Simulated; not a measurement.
**Geometry relaxation, with input and output: Ti6B12H (part 1 of 3)**

The run: geometry relaxation of Ti6B12H (slab, 38 atoms in the cell). Method and program: DFT PBE+D3(BJ), scalar-relativistic, plane waves, PAW, no spin polarisation.

The structure derives from an entry of the Crystallography Open Database. The input holds or restrains some coordinates. It belongs to a series of runs on one base structure; here: 1 H2 a cell, upright, over a top B site.

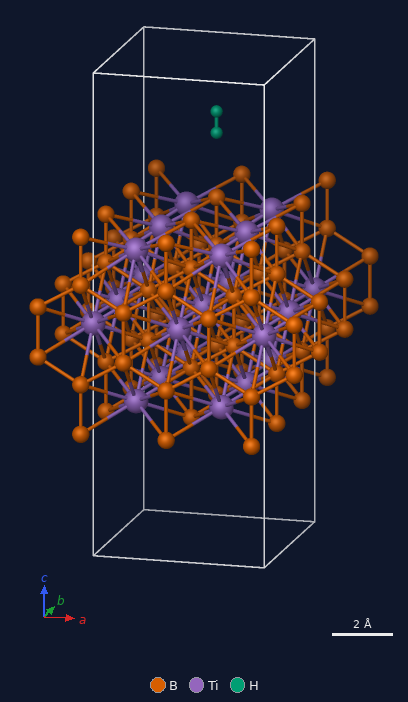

Fig. 1: The structure as given in the input (ball-and-stick view of the cell of the calculation, with the vacuum cut short, seen slightly off an axis; bonded neighbours outside the cell are drawn too). An atom can appear more than once, as a periodic image.

The input
```yaml
crystal:
  lattice:
    - [6.0074565198, 0.0, 0.0]
    - [0.0, 6.3633101388, 0.0]
    - [0.0, 0.0, 25.6868132777]
  atoms:
    - { symbol: B, position: [0.5, 0.25, 0.3114438492] }
    - { symbol: B, position: [0.5, 0.75, 0.3114438492] }
    - { symbol: B, position: [0.0, 0.25, 0.3114438492] }
    - { symbol: B, position: [0.0, 0.75, 0.3114438492] }
    - { symbol: Ti, position: [0.25, 0.0, 0.345200534] }
    - { symbol: Ti, position: [0.25, 0.5, 0.345200534] }
    - { symbol: Ti, position: [0.75, 0.0, 0.345200534] }
    - { symbol: Ti, position: [0.75, 0.5, 0.345200534] }
    - { symbol: B, position: [0.5, 0.25, 0.3789572188] }
    - { symbol: B, position: [0.5, 0.75, 0.3789572188] }
    - { symbol: B, position: [0.0, 0.25, 0.3789572188] }
    - { symbol: B, position: [0.0, 0.75, 0.3789572188] }
    - { symbol: B, position: [0.75, 0.25, 0.4127139036] }
    - { symbol: B, position: [0.75, 0.75, 0.4127139036] }
    - { symbol: B, position: [0.25, 0.25, 0.4127139036] }
    - { symbol: B, position: [0.25, 0.75, 0.4127139036] }
    - { symbol: Ti, position: [0.5, 0.0, 0.4470561816] }
    - { symbol: Ti, position: [0.5, 0.5, 0.4470561816] }
    - { symbol: Ti, position: [0.0, 0.0, 0.4470561816] }
    - { symbol: Ti, position: [0.0, 0.5, 0.4470561816] }
    - { symbol: B, position: [0.75, 0.25, 0.4809442945] }
    - { symbol: B, position: [0.75, 0.75, 0.4809442945] }
    - { symbol: B, position: [0.25, 0.25, 0.4809442945] }
    - { symbol: B, position: [0.25, 0.75, 0.4809442945] }
    - { symbol: B, position: [0.0, 0.25, 0.5146546693] }
    - { symbol: B, position: [0.0, 0.75, 0.5146546693] }
    - { symbol: B, position: [0.5, 0.25, 0.5146546693] }
    - { symbol: B, position: [0.5, 0.75, 0.5146546693] }
    - { symbol: Ti, position: [0.75, 0.0, 0.5515110544] }
    - { symbol: Ti, position: [0.75, 0.5, 0.5515110544] }
    - { symbol: Ti, position: [0.25, 0.0, 0.5515110544] }
    - { symbol: Ti, position: [0.25, 0.5, 0.5515110544] }
    - { symbol: B, position: [0.0, 0.25, 0.5801202211] }
    - { symbol: B, position: [0.0, 0.75, 0.5801202211] }
    - { symbol: B, position: [0.5, 0.25, 0.5801202211] }
    - { symbol: B, position: [0.5, 0.75, 0.5801202211] }
    - { symbol: H, position: [0.5, 0.75, 0.6681031085] }
    - { symbol: H, position: [0.5, 0.75, 0.6973009694] }
basis:
  ecutwfc: 420
kpoints:
  mp_grid: { grid: [3, 3, 1] }
hamiltonian:
  xc: pbe
  dispersion: d3bj
scf:
  occupations: { method: gaussian, width: 0.1 }
output:
  forces: true
  eigenvalues: true
  write_density: true
  write_potential: true
  elf: true
  volumetric_format: npy
relax:
  adjacent_minimum: "off"
  f_tol: 0.04
  max_steps: 100
  constraints: [{ sites: [0, 1, 2, 3, 4, 5, 6, 7, 8, 9, 10, 11, 12, 13, 14, 15] }]
efield:
  axis: 3
  dipole_correction: true
  ramp_width: 0.04
```

Run on 4 threads of Intel Xeon (Sapphire Rapids), 16 GiB of memory available, shared host.

Run as:
```bash
dft run input.yaml --threads 4 --pin off --max-ram 12288MiB --backend cpu --events-out ev --progress --plain --runs-dir out
```

Log
```
Engine: dft, x86_64-unknown-linux-gnu
Pseudopotentials: kind: paw
Pseudopotential: B, paw, valence charge 3, recommended cutoff 420 eV (normal), B.paw
Pseudopotential: Ti, paw, valence charge 12, recommended cutoff 420 eV (normal), Ti.paw
Pseudopotential: H, paw, valence charge 1, recommended cutoff 420 eV (normal), H.paw
Functional definition: PBE
  parameter kappa = 0.804
  parameter beta = 0.06672455060314922
  exchange = pbe_x(kappa = kappa, mu = beta*pi^2/3)
  correlation = pbe_c(beta = beta)
Crystal: 38 atoms, lattice volume = 981.938 Å³
Basis set: ecut = 420 eV, 19205 PW (Γ), exchange–correlation on 90×90×360 points (8 copies of the dense FFT grid, shifted against one another)
Bands: 147, of which v1, the nominal top of the filled ones, is band 109 counted from 1 (108 counted from 0)
Symmetry: 4 space group operations
Space group: Pmm2 (ITA 25), of the structure as read, at distance tolerance 9.9e-5 Å
k-points: 4 of 9
Non-local potential: B, projectors of the file, l = 0: 2, l = 1: 2, l = 2: 1
Non-local potential: Ti, projectors of the file, l = 0: 3, l = 1: 2, l = 2: 3, l = 3: 1
Non-local potential: H, projectors of the file, l = 0: 2, l = 1: 1
PAW form: soft (Blöchl's): semilocal exchange-correlation on the pseudo side does not see the compensation charge
PAW one-centre angular grid: B, 110 points (default); XC on 64 Gauss nodes
PAW one-centre angular grid: Ti, 590 points (default); XC on 64 Gauss nodes
PAW one-centre angular grid: H, 110 points (default); XC on 64 Gauss nodes
Initial density: superposition of atomic densities (neutral atoms: chi_scale 0, normalization atom), corrected by the library's trained network
Initial wavefunctions: pseudopotential atomic-orbital guess
Functional: x = pbe(κ = 0.804, μ = 0.2195149727645171), c = pbe(β = 0.06672455060314922)
SCF iter   1: F=—  HF=-33796.098284 eV  |F-HF|=—  |Δ(HF+E_count)|=         —  Δρ=4.43e-3  dr2=4.91e-1  ethr=1.77e-3  p=0.043 e·Å  D=7.88e-3 V/Å  ΔV_dip=-0.20 eV  dr2_dipole=1.78e-2  V_vac-E_F(+/−)=5.27/5.47 eV  ⟨swp⟩=6.2  Hψ=2730  notcnv=0  defer=1
efield: sawtooth ramp at fractional position 0.9844 (placed from the atoms, in the widest stretch of the axis that holds none; the zero of the levels goes with the place), width 0.0400; the density the first Hamiltonian is built on has a dipole p = 0.043 e·Å; the dipole correction subtracts the counter field D = 7.88e-3 V/Å, which shifts the + side's vacuum level by -0.20 eV against the − side's; the planar-averaged density in the ramp window peaks in size at 6.8e-6 e/Å³
preconditioner: auto → LDOS  [metal: Δε(μ)=0.170 eV  Ē_g=6.806 eV  σ=0.100 eV  W_gap=0.50  n_scr=148 (ndim 8)  ℏωp=13.1 eV  f_vac=0.591  D(μ)=10.06/eV (n_scr^D=38)  β→1.0]
SCF iter   2: F=—  HF=-33796.048458 eV  |F-HF|=—  |Δ(HF+E_count)|=   4.98e-2  Δρ=2.15e-3  dr2=6.47e-2  ethr=2.25e-4  p=0.025 e·Å  D=4.66e-3 V/Å  ΔV_dip=-0.12 eV  dr2_dipole=5.73e-4  V_vac-E_F(+/−)=5.45/5.57 eV  ⟨swp⟩=2.0  Hψ=922  notcnv=0  defer=10
SCF iter   3: F=—  HF=-33796.035579 eV  |F-HF|=—  |Δ(HF+E_count)|=   1.29e-2  Δρ=9.12e-4  dr2=1.39e-2  ethr=2.97e-5  p=0.027 e·Å  D=4.92e-3 V/Å  ΔV_dip=-0.13 eV  dr2_dipole=9.52e-5  V_vac-E_F(+/−)=5.47/5.60 eV  ⟨swp⟩=3.2  Hψ=988  notcnv=0  defer=10
SCF iter   4: F=—  HF=-33796.032769 eV  |F-HF|=—  |Δ(HF+E_count)|=   2.81e-3  Δρ=1.55e-4  dr2=4.79e-4  ethr=6.39e-6  p=0.026 e·Å  D=4.86e-3 V/Å  ΔV_dip=-0.12 eV  dr2_dipole=3.12e-5  V_vac-E_F(+/−)=5.48/5.60 eV  ⟨swp⟩=2.0  Hψ=707  notcnv=0  defer=10
SCF iter   5: F=—  HF=-33796.032812 eV  |F-HF|=—  |Δ(HF+E_count)|=   4.33e-5  Δρ=4.97e-5  dr2=5.04e-5  ethr=2.20e-7  p=0.026 e·Å  D=4.86e-3 V/Å  ΔV_dip=-0.12 eV  dr2_dipole=2.49e-8  V_vac-E_F(+/−)=5.48/5.61 eV  ⟨swp⟩=2.5  Hψ=804  notcnv=0  defer=3
SCF iter   6: F=-33796.032827 eV  HF=-33796.032823 eV  |F-HF|=3.71e-6  |Δ(HF+E_count)|=   1.08e-5  Δρ=1.44e-5  dr2=1.90e-6  ethr=1.83e-8  p=0.027 e·Å  D=4.88e-3 V/Å  ΔV_dip=-0.13 eV  dr2_dipole=3.15e-8  V_vac-E_F(+/−)=5.48/5.61 eV  ⟨swp⟩=22.2  Hψ=6779  notcnv=0
SCF 1 converged in 6 iterations: F = -33796.032827 eV  dr2 = 1.90e-6
  greatest PAW one-centre occupation: 0.999 electrons in one spin orbital (limit 2), on the Ti atom at site 7 (counted from 0), in its partial waves of l = 0
relax step   1: F+E_penalty+E_count = -33796.03282669 eV  Δ(F+E_penalty+E_count) = +0.000e0 eV  max|allowed force component| = 2.771e-1 eV/Å  Δτ_max = 0.0000 Å  (6 SCF iters, dr2 threshold 4.00e-5 eV, accepted)
Initial density: handed on by an earlier stage of this run
Initial wavefunctions: those handed on with the density
iter 1 solved again at ethr=1.18e-4 eV; its pass at ethr=3.10e-3 eV (dr2=2.57e-1 eV) is discarded
SCF iter   1: F=—  HF=-33796.128883 eV  |F-HF|=—  |Δ(HF+E_count)|=         —  Δρ=6.30e-3  dr2=2.59e-1  ethr=1.18e-4  p=0.027 e·Å  D=4.88e-3 V/Å  ΔV_dip=-0.13 eV  dr2_dipole=1.23e-4  V_vac-E_F(+/−)=5.49/5.61 eV  ⟨swp⟩=2.0  Hψ=1820  notcnv=0  defer=23
efield: sawtooth ramp at fractional position 0.9844 (handed on by an earlier solve), width 0.0400; the density the first Hamiltonian is built on has a dipole p = 0.027 e·Å; the dipole correction subtracts the counter field D = 4.88e-3 V/Å, which shifts the + side's vacuum level by -0.13 eV against the − side's; the planar-averaged density in the ramp window peaks in size at 3.8e-6 e/Å³
preconditioner: auto → LDOS  [metal: Δε(μ)=0.043 eV  Ē_g=6.807 eV  σ=0.100 eV  W_gap=0.23  n_scr=148 (ndim 8)  ℏωp=13.1 eV  f_vac=0.589  D(μ)=9.31/eV (n_scr^D=38)  β→1.0]
SCF iter   2: F=—  HF=-33796.078846 eV  |F-HF|=—  |Δ(HF+E_count)|=   5.00e-2  Δρ=2.52e-3  dr2=6.51e-2  ethr=1.18e-4  p=-0.017 e·Å  D=-3.17e-3 V/Å  ΔV_dip=0.08 eV  dr2_dipole=1.53e-5  V_vac-E_F(+/−)=5.69/5.61 eV  ⟨swp⟩=4.0  Hψ=718  notcnv=0  defer=23
SCF iter   3: F=—  HF=-33796.057305 eV  |F-HF|=—  |Δ(HF+E_count)|=   2.15e-2  Δρ=2.08e-4  dr2=6.89e-4  ethr=2.98e-5  p=0.014 e·Å  D=2.51e-3 V/Å  ΔV_dip=-0.06 eV  dr2_dipole=1.20e-5  V_vac-E_F(+/−)=5.55/5.61 eV  ⟨swp⟩=3.0  Hψ=725  notcnv=0  defer=23
SCF iter   4: F=—  HF=-33796.057004 eV  |F-HF|=—  |Δ(HF+E_count)|=   3.00e-4  Δρ=9.24e-5  dr2=3.55e-4  ethr=3.16e-7  p=0.016 e·Å  D=3.01e-3 V/Å  ΔV_dip=-0.08 eV  dr2_dipole=8.61e-6  V_vac-E_F(+/−)=5.53/5.61 eV  ⟨swp⟩=3.0  Hψ=1103  notcnv=0  defer=23
SCF iter   5: F=—  HF=-33796.056961 eV  |F-HF|=—  |Δ(HF+E_count)|=   4.33e-5  Δρ=2.44e-5  dr2=2.18e-5  ethr=1.63e-7  p=0.017 e·Å  D=3.06e-3 V/Å  ΔV_dip=-0.08 eV  dr2_dipole=3.36e-7  V_vac-E_F(+/−)=5.53/5.61 eV  ⟨swp⟩=2.0  Hψ=655  notcnv=0  defer=23
SCF iter   6: F=-33796.056963 eV  HF=-33796.056963 eV  |F-HF|=8.09e-8  |Δ(HF+E_count)|=   1.84e-6  Δρ=8.96e-6  dr2=1.22e-6  ethr=2.20e-9  p=0.017 e·Å  D=3.09e-3 V/Å  ΔV_dip=-0.08 eV  dr2_dipole=7.37e-8  V_vac-E_F(+/−)=5.53/5.61 eV  ⟨swp⟩=22.0  Hψ=6583  notcnv=0
SCF 2 converged in 6 iterations: F = -33796.056963 eV  dr2 = 1.22e-6
relax step   2: F+E_penalty+E_count = -33796.05696294 eV  Δ(F+E_penalty+E_count) = -2.414e-2 eV  max|allowed force component| = 9.903e-2 eV/Å  Δτ_max = 0.1941 Å  (6 SCF iters, dr2 threshold 4.80e-6 eV, accepted)
SCF iter   1: F=—  HF=-33796.142475 eV  |F-HF|=—  |Δ(HF+E_count)|=         —  Δρ=6.36e-3  dr2=2.59e-1  ethr=1.22e-3  p=0.017 e·Å  D=3.09e-3 V/Å  ΔV_dip=-0.08 eV  dr2_dipole=6.30e-4  V_vac-E_F(+/−)=5.53/5.61 eV  ⟨swp⟩=3.2  Hψ=1122  notcnv=0
efield: sawtooth ramp at fractional position 0.9844 (handed on by an earlier solve), width 0.0400; the density the first Hamiltonian is built on has a dipole p = 0.017 e·Å; the dipole correction subtracts the counter field D = 3.09e-3 V/Å, which shifts the + side's vacuum level by -0.08 eV against the − side's; the planar-averaged density in the ramp window peaks in size at 3.6e-6 e/Å³
preconditioner: auto → LDOS  [metal: Δε(μ)=0.045 eV  Ē_g=6.804 eV  σ=0.100 eV  W_gap=0.24  n_scr=148 (ndim 8)  ℏωp=13.1 eV  f_vac=0.588  D(μ)=9.30/eV (n_scr^D=38)  β→1.0]
SCF iter   2: F=—  HF=-33796.093538 eV  |F-HF|=—  |Δ(HF+E_count)|=   4.89e-2  Δρ=2.73e-3  dr2=7.23e-2  ethr=1.19e-4  p=-0.034 e·Å  D=-6.24e-3 V/Å  ΔV_dip=0.16 eV  dr2_dipole=1.40e-4  V_vac-E_F(+/−)=5.77/5.61 eV  ⟨swp⟩=4.0  Hψ=901  notcnv=0  defer=3
SCF iter   3: F=—  HF=-33796.067619 eV  |F-HF|=—  |Δ(HF+E_count)|=   2.59e-2  Δρ=2.05e-4  dr2=3.06e-4  ethr=3.32e-5  p=0.006 e·Å  D=1.18e-3 V/Å  ΔV_dip=-0.03 eV  dr2_dipole=8.08e-7  V_vac-E_F(+/−)=5.58/5.61 eV  ⟨swp⟩=3.2  Hψ=700  notcnv=0  defer=3
SCF iter   4: F=—  HF=-33796.067480 eV  |F-HF|=—  |Δ(HF+E_count)|=   1.40e-4  Δρ=8.20e-5  dr2=1.73e-4  ethr=1.40e-7  p=0.011 e·Å  D=1.97e-3 V/Å  ΔV_dip=-0.05 eV  dr2_dipole=3.07e-6  V_vac-E_F(+/−)=5.56/5.61 eV  ⟨swp⟩=4.0  Hψ=1148  notcnv=0  defer=3
SCF iter   5: F=—  HF=-33796.067453 eV  |F-HF|=—  |Δ(HF+E_count)|=   2.67e-5  Δρ=1.50e-5  dr2=4.72e-6  ethr=7.93e-8  p=0.011 e·Å  D=2.05e-3 V/Å  ΔV_dip=-0.05 eV  dr2_dipole=3.07e-9  V_vac-E_F(+/−)=5.56/5.61 eV  ⟨swp⟩=2.0  Hψ=701  notcnv=0  defer=3
SCF iter   6: F=—  HF=-33796.067263 eV  |F-HF|=—  |Δ(HF+E_count)|=   1.90e-4  Δρ=5.23e-6  dr2=6.71e-7  ethr=2.16e-9  p=0.012 e·Å  D=2.14e-3 V/Å  ΔV_dip=-0.06 eV  dr2_dipole=1.04e-7  V_vac-E_F(+/−)=5.56/5.61 eV  ⟨swp⟩=3.0  Hψ=880  notcnv=0  defer=1
SCF iter   7: F=—  HF=-33796.067263 eV  |F-HF|=—  |Δ(HF+E_count)|=   6.79e-7  Δρ=2.26e-6  dr2=1.02e-7  ethr=4.59e-11  p=0.012 e·Å  D=2.14e-3 V/Å  ΔV_dip=-0.05 eV  dr2_dipole=7.84e-9  V_vac-E_F(+/−)=5.56/5.61 eV  ⟨swp⟩=20.2  Hψ=5336  notcnv=0
SCF iter   8: F=-33796.067264 eV  HF=-33796.067264 eV  |F-HF|=1.47e-8  |Δ(HF+E_count)|=   1.64e-7  Δρ=1.06e-6  dr2=2.61e-8  ethr=4.59e-11  p=0.012 e·Å  D=2.13e-3 V/Å  ΔV_dip=-0.05 eV  dr2_dipole=8.49e-10  V_vac-E_F(+/−)=5.56/5.61 eV  ⟨swp⟩=10.8  Hψ=3838  notcnv=0
SCF 3 converged in 8 iterations: F = -33796.067264 eV  dr2 = 2.61e-8
relax step   3: F+E_penalty+E_count = -33796.06726353 eV  Δ(F+E_penalty+E_count) = -1.030e-2 eV  max|allowed force component| = 5.854e-2 eV/Å  Δτ_max = 0.1946 Å  (8 SCF iters, accepted)
SCF iter   1: F=—  HF=-33796.102438 eV  |F-HF|=—  |Δ(HF+E_count)|=         —  Δρ=4.25e-3  dr2=1.15e-1  ethr=4.96e-4  p=0.012 e·Å  D=2.13e-3 V/Å  ΔV_dip=-0.05 eV  dr2_dipole=4.12e-4  V_vac-E_F(+/−)=5.56/5.61 eV  ⟨swp⟩=3.0  Hψ=900  notcnv=0  defer=22
efield: sawtooth ramp at fractional position 0.9844 (handed on by an earlier solve), width 0.0400; the density the first Hamiltonian is built on has a dipole p = 0.012 e·Å; the dipole correction subtracts the counter field D = 2.13e-3 V/Å, which shifts the + side's vacuum level by -0.05 eV against the − side's; the planar-averaged density in the ramp window peaks in size at 3.6e-6 e/Å³
preconditioner: auto → LDOS  [metal: Δε(μ)=0.045 eV  Ē_g=6.802 eV  σ=0.100 eV  W_gap=0.24  n_scr=148 (ndim 8)  ℏωp=13.1 eV  f_vac=0.588  D(μ)=9.28/eV (n_scr^D=38)  β→1.0]
SCF iter   2: F=—  HF=-33796.082629 eV  |F-HF|=—  |Δ(HF+E_count)|=   1.98e-2  Δρ=1.91e-3  dr2=3.55e-2  ethr=5.27e-5  p=-0.028 e·Å  D=-5.08e-3 V/Å  ΔV_dip=0.13 eV  dr2_dipole=2.55e-4  V_vac-E_F(+/−)=5.74/5.61 eV  ⟨swp⟩=4.0  Hψ=852  notcnv=0  defer=22
SCF iter   3: F=—  HF=-33796.069671 eV  |F-HF|=—  |Δ(HF+E_count)|=   1.30e-2  Δρ=1.26e-4  dr2=1.01e-4  ethr=1.63e-5  p=0.005 e·Å  D=8.50e-4 V/Å  ΔV_dip=-0.02 eV  dr2_dipole=4.16e-7  V_vac-E_F(+/−)=5.59/5.61 eV  ⟨swp⟩=3.0  Hψ=668  notcnv=0  defer=22
SCF iter   4: F=—  HF=-33796.069623 eV  |F-HF|=—  |Δ(HF+E_count)|=   4.71e-5  Δρ=3.96e-5  dr2=3.25e-5  ethr=4.65e-8  p=0.010 e·Å  D=1.75e-3 V/Å  ΔV_dip=-0.05 eV  dr2_dipole=7.85e-7  V_vac-E_F(+/−)=5.57/5.61 eV  ⟨swp⟩=3.8  Hψ=951  notcnv=0  defer=22
SCF iter   5: F=—  HF=-33796.069433 eV  |F-HF|=—  |Δ(HF+E_count)|=   1.91e-4  Δρ=9.18e-6  dr2=1.47e-6  ethr=1.49e-8  p=0.010 e·Å  D=1.77e-3 V/Å  ΔV_dip=-0.05 eV  dr2_dipole=4.88e-8  V_vac-E_F(+/−)=5.57/5.61 eV  ⟨swp⟩=2.0  Hψ=795  notcnv=0  defer=22
SCF iter   6: F=—  HF=-33796.069433 eV  |F-HF|=—  |Δ(HF+E_count)|=   3.69e-7  Δρ=3.50e-6  dr2=2.51e-7  ethr=4.59e-11  p=0.010 e·Å  D=1.79e-3 V/Å  ΔV_dip=-0.05 eV  dr2_dipole=4.07e-8  V_vac-E_F(+/−)=5.57/5.61 eV  ⟨swp⟩=21.0  Hψ=5491  notcnv=0
SCF iter   7: F=-33796.069433 eV  HF=-33796.069433 eV  |F-HF|=1.19e-8  |Δ(HF+E_count)|=   2.81e-7  Δρ=1.81e-6  dr2=9.13e-8  ethr=4.59e-11  p=0.010 e·Å  D=1.78e-3 V/Å  ΔV_dip=-0.05 eV  dr2_dipole=1.21e-9  V_vac-E_F(+/−)=5.57/5.61 eV  ⟨swp⟩=11.2  Hψ=4013  notcnv=0
SCF 4 converged in 7 iterations: F = -33796.069433 eV  dr2 = 9.13e-8
relax step   4: F+E_penalty+E_count = -33796.06943348 eV  Δ(F+E_penalty+E_count) = -2.170e-3 eV  max|allowed force component| = 9.596e-3 eV/Å  Δτ_max = 0.1261 Å  (7 SCF iters, accepted)
SCF iter   1: F=—  HF=-33796.072765 eV  |F-HF|=—  |Δ(HF+E_count)|=         —  Δρ=1.30e-3  dr2=1.07e-2  ethr=4.75e-5  p=0.010 e·Å  D=1.78e-3 V/Å  ΔV_dip=-0.05 eV  dr2_dipole=1.55e-5  V_vac-E_F(+/−)=5.57/5.61 eV  ⟨swp⟩=3.0  Hψ=762  notcnv=0
efield: sawtooth ramp at fractional position 0.9844 (handed on by an earlier solve), width 0.0400; the density the first Hamiltonian is built on has a dipole p = 0.010 e·Å; the dipole correction subtracts the counter field D = 1.78e-3 V/Å, which shifts the + side's vacuum level by -0.05 eV against the − side's; the planar-averaged density in the ramp window peaks in size at 3.6e-6 e/Å³
preconditioner: auto → LDOS  [metal: Δε(μ)=0.045 eV  Ē_g=6.801 eV  σ=0.100 eV  W_gap=0.24  n_scr=148 (ndim 8)  ℏωp=13.1 eV  f_vac=0.588  D(μ)=9.28/eV (n_scr^D=38)  β→1.0]
SCF iter   2: F=—  HF=-33796.070967 eV  |F-HF|=—  |Δ(HF+E_count)|=   1.80e-3  Δρ=5.88e-4  dr2=3.40e-3  ethr=4.90e-6  p=-0.001 e·Å  D=-2.53e-4 V/Å  ΔV_dip=0.01 eV  dr2_dipole=1.93e-5  V_vac-E_F(+/−)=5.62/5.61 eV  ⟨swp⟩=4.0  Hψ=873  notcnv=0
SCF iter   3: F=—  HF=-33796.069744 eV  |F-HF|=—  |Δ(HF+E_count)|=   1.22e-3  Δρ=3.85e-5  dr2=9.80e-6  ethr=1.56e-6  p=0.008 e·Å  D=1.51e-3 V/Å  ΔV_dip=-0.04 eV  dr2_dipole=4.66e-8  V_vac-E_F(+/−)=5.57/5.61 eV  ⟨swp⟩=3.0  Hψ=673  notcnv=0
SCF iter   4: F=—  HF=-33796.069588 eV  |F-HF|=—  |Δ(HF+E_count)|=   1.56e-4  Δρ=1.02e-5  dr2=2.75e-6  ethr=4.50e-9  p=0.009 e·Å  D=1.71e-3 V/Å  ΔV_dip=-0.04 eV  dr2_dipole=3.11e-8  V_vac-E_F(+/−)=5.57/5.61 eV  ⟨swp⟩=3.5  Hψ=927  notcnv=0
SCF iter   5: F=—  HF=-33796.069588 eV  |F-HF|=—  |Δ(HF+E_count)|=   3.56e-7  Δρ=3.00e-6  dr2=1.78e-7  ethr=1.26e-9  p=0.009 e·Å  D=1.70e-3 V/Å  ΔV_dip=-0.04 eV  dr2_dipole=1.81e-8  V_vac-E_F(+/−)=5.57/5.61 eV  ⟨swp⟩=2.0  Hψ=682  notcnv=0
SCF iter   6: F=-33796.069588 eV  HF=-33796.069588 eV  |F-HF|=7.15e-8  |Δ(HF+E_count)|=   1.30e-7  Δρ=1.07e-6  dr2=2.28e-8  ethr=4.59e-11  p=0.009 e·Å  D=1.69e-3 V/Å  ΔV_dip=-0.04 eV  dr2_dipole=4.11e-9  V_vac-E_F(+/−)=5.57/5.61 eV  ⟨swp⟩=18.5  Hψ=4980  notcnv=0
SCF 5 converged in 6 iterations: F = -33796.069588 eV  dr2 = 2.28e-8
  greatest PAW one-centre occupation: 0.999 electrons in one spin orbital (limit 2), on the Ti atom at site 6 (counted from 0), in its partial waves of l = 0
relax step   5: F+E_penalty+E_count = -33796.06958789 eV  Δ(F+E_penalty+E_count) = -1.544e-4 eV  max|allowed force component| = 4.569e-3 eV/Å  Δτ_max = 0.0376 Å  (6 SCF iters, accepted)
```

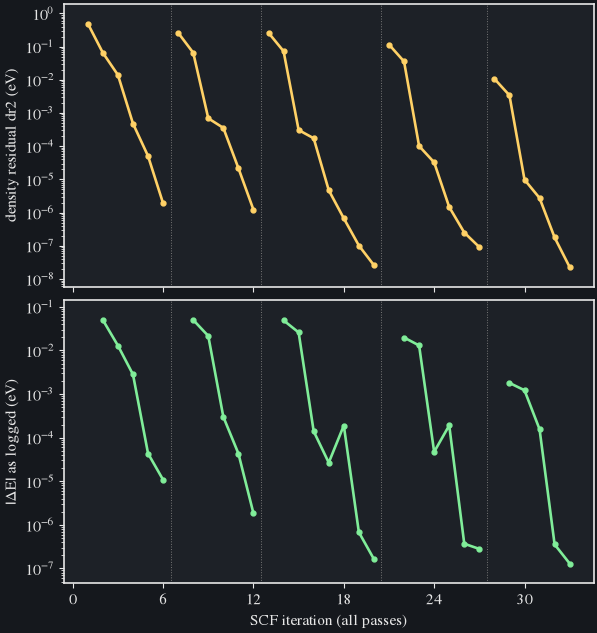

Fig. 2: Convergence of the self-consistent field: density residual dr2 and size of the energy change against the SCF iteration. The dotted lines part the SCF passes of the relaxation: geometry steps, rejected trials and re-solves on a re-selected basis. The 5 passes take 6 to 8 iterations each, 33 in all.
